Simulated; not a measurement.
# A series of single points on Hf

System: Hf (I4/mmm, 1 atom in the cell).
Method: DFT r2SCAN, scalar-relativistic, plane waves, PAW, no spin polarisation.

The 5 runs differ only in the geometry, by a strain of the cell at fixed fractional positions. Against run 3, the strain is εxx = η and εyy = η. The structure derives from an entry of the Crystallography Open Database.

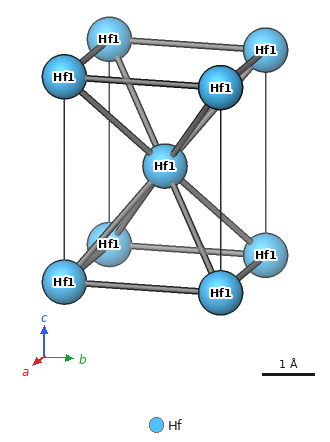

Figure 1. The structure of run 3 (ball-and-stick view of the cell 2 times as large as that of the calculation, set on its symmetry axes, seen slightly off an axis; atoms are numbered from 1 in the order of the input). An atom can appear more than once, as a periodic image.

**Input of run 3**
```yaml
crystal:
  lattice:
    - [0.0, 2.22, 2.0424]
    - [2.22, 0.0, 2.0424]
    - [2.22, 2.22, 0.0]
  atoms:
    - { symbol: Hf, position: [0.0, 0.0, 0.0] }
basis:
  ecutwfc: 500
kpoints:
  mp_grid: { grid: [18, 18, 18] }
hamiltonian:
  xc: r2scan
scf:
  occupations: { method: gaussian, width: 0.15 }
output:
  forces: true
  stress: true
  eigenvalues: true
```

Command:
```bash
dft run input.yaml --threads 1 --pin off --max-ram 2560MiB --backend cpu --events-out ev --progress --plain --runs-dir out
```

Lattice vectors (Å) and fractional positions of run 3:
```
   0.000000    2.220000    2.042400
   2.220000    0.000000    2.042400
   2.220000    2.220000    0.000000
Hf  0.000000  0.000000  0.000000
```

Run 4 differs from it as follows:
```diff
-    - [0.0, 2.22, 2.0424]
-    - [2.22, 0.0, 2.0424]
-    - [2.22, 2.22, 0.0]
+    - [0.0, 2.3088, 2.0424]
+    - [2.3088, 0.0, 2.0424]
+    - [2.3088, 2.3088, 0.0]
```

**Results, with one run withheld**

| run | strain parameter η (%) | free energy per atom, from the lowest run given (meV) | pressure (GPa) |
| --- | --- | --- | --- |
| 1 | −8.0000 | 540.02 | 44.02 |
| 2 | −4.0000 | 216.40 | 26.30 |
| 3 | 0.0000 | 36.34 | 13.13 |
| 4 | 4.0000 | ? | ? |
| 5 | 8.0000 | 0.00 | −4.52 |

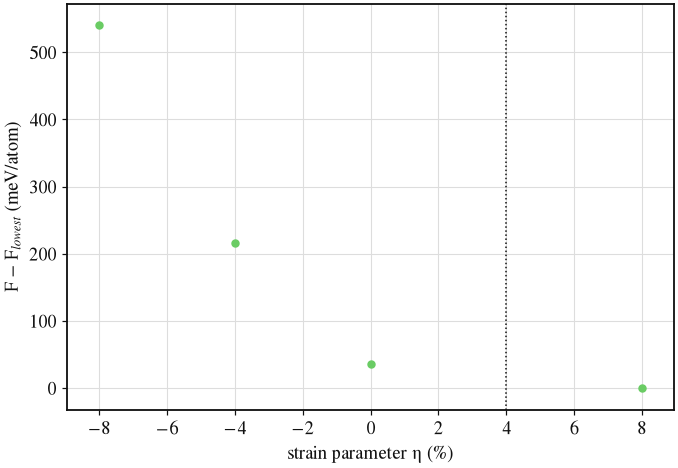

Figure 2. Free energy per atom of the runs given; the dotted line marks run 4.

Fit the runs given and predict run 4.

A quadratic polynomial in the coordinate, fitted to the 4 runs given, misses them by at most 7.77 meV per atom. With x = η + 1.0000, it reads F = 67.744 − 40.962 x + 3.727 x² (meV per atom). At run 4 it gives −43.89 meV per atom, and the run itself gives −28.91. The fit has its minimum at η = 4.4953 %. The fit misses that run by 14.98 meV per atom.

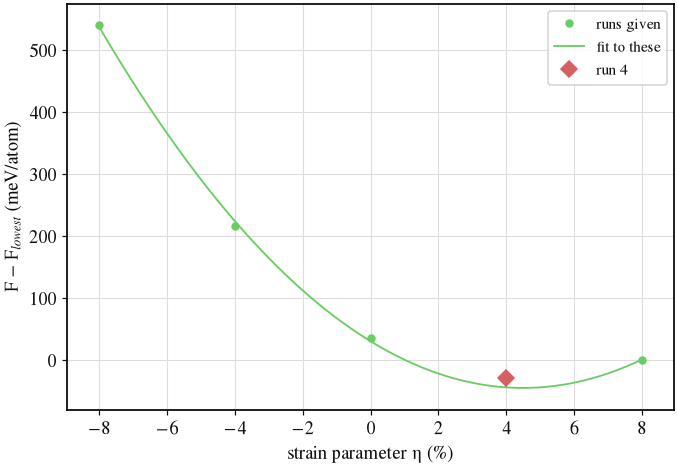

Figure 3. The fit and the withheld run.

**Output, shortened to warnings, some set-up lines, iterations and results (run 4)**
```
Basis set: ecut = 500 eV, 551 PW (Γ), exchange–correlation on 96×96×96 points (64 copies of the dense FFT grid, shifted against one another)
Symmetry: 16 space group operations
k-points: 480 of 5832
Initial density: superposition of atomic densities (neutral atoms: chi_scale 0, normalization atom), corrected by the library's trained network
[...]
SCF iter   1: F=—  HF=-15732.937591 eV  |F-HF|=—  |Δ(HF+E_count)|=         —  Δρ=8.18e-3  dr2=7.57e-3  dr2_τ=1.66e-2  ethr=1.77e-3  ⟨swp⟩=4.3  Hψ=34132  notcnv=0
SCF iter   2: F=—  HF=-15732.945785 eV  |F-HF|=—  |Δ(HF+E_count)|=   8.19e-3  Δρ=3.54e-3  dr2=1.73e-3  dr2_τ=8.05e-4  ethr=2.91e-5  ⟨swp⟩=2.6  Hψ=20853  notcnv=0
SCF iter   3: F=—  HF=-15732.945556 eV  |F-HF|=—  |Δ(HF+E_count)|=   2.28e-4  Δρ=2.95e-3  dr2=1.11e-3  dr2_τ=1.29e-4  ethr=6.64e-6  ⟨swp⟩=2.5  Hψ=15337  notcnv=0
SCF iter   4: F=—  HF=-15732.946157 eV  |F-HF|=—  |Δ(HF+E_count)|=   6.01e-4  Δρ=4.41e-4  dr2=2.62e-5  dr2_τ=2.53e-6  ethr=4.25e-6  ⟨swp⟩=2.0  Hψ=14246  notcnv=0
SCF iter   5: F=—  HF=-15732.946146 eV  |F-HF|=—  |Δ(HF+E_count)|=   1.14e-5  Δρ=1.61e-4  dr2=5.78e-6  dr2_τ=5.01e-7  ethr=1.01e-7  ⟨swp⟩=2.0  Hψ=14407  notcnv=0
SCF iter   6: F=—  HF=-15732.946148 eV  |F-HF|=—  |Δ(HF+E_count)|=   1.89e-6  Δρ=2.12e-5  dr2=4.94e-8  dr2_τ=1.48e-8  ethr=3.85e-10  ⟨swp⟩=4.6  Hψ=40902  notcnv=0
SCF iter   7: F=-15732.946148 eV  HF=-15732.946148 eV  |F-HF|=8.00e-10  |Δ(HF+E_count)|=   3.33e-8  Δρ=6.01e-6  dr2=6.03e-9  dr2_τ=1.87e-10  ethr=1.90e-10  ⟨swp⟩=5.2  …
SCF 1 converged in 7 iterations: F = -15732.946148 eV  dr2 = 6.03e-9
SCF converged after 7 iterations
Free energy (F): -15732.946148 eV
Harris-Foulkes:  -15732.946148 eV  (|F-HF|=8.00e-10)
Internal energy: -15732.929052 eV  (E = F + TS)
E sigma→0 (E₀):  -15732.937600 eV
Entropy (-TS):   -0.017095 eV (-17.095 meV/atom)
Fermi energy:    20.186794 eV
--- Per-component energies (eV) ---
  E_band       = 37.262382
  E_kinetic    = 425.622328
  E_local      = -5000.320170  (includes V_loc(G=0)·N_el)
  E_nonlocal   = -1248.640826
  E_hartree    = 2359.928840
  E_xc         = -283.676858
  E_vxc        = -293.828536  (∫ρ·V_xc dr)
  E_paw        = -6952.452450  (= ΣΔE_a)
  E_vpaw       = 1420.032047  (= ΣTr[D̂ρ^β])
  E_aug_tail   = -0.000001  (compensation charges beyond the density's cutoff)
  E_vtau       = 14.542227  (kinetic-family band-sum trace: ∫τ·v_τ [+ j·A + Jᵃ·Aᵃ] dr)
  E_ewald      = -5033.711436
  E_core_change = 0.321522  (= ΣΔE_core)
  E_smearing   = -0.017095  (= −TS)
  E_closure    = 0.000000  (closes the sum)
  Σ components = -15732.946148   (vs F -15732.946148, Δ=0.00e0)
--- Forces (eV/Å), atoms counted from 1 ---
  atom   1  Hf    -0.00000000     0.00000000     0.00000000
  max |Σ_I F_I| component: 3.45e-31 eV/Å
--- Stress (GPa, compression-positive) ---
        1.424604      -0.000000       0.000000
       -0.000000       1.424604       0.000000
        0.000000       0.000000       6.438581
  P = ⅓ Tr σ = 3.0959 GPa (30.959 kbar)
```

Notes: Spin–orbit coupling is left out, which matters for Hf.

Timing: 5 timed runs behind this (r2SCAN single point) took 8.4 to 26 s of wall time each (median 21 s), on one thread of Arm Neoverse V1. The hosts were shared, and the program was a development build.
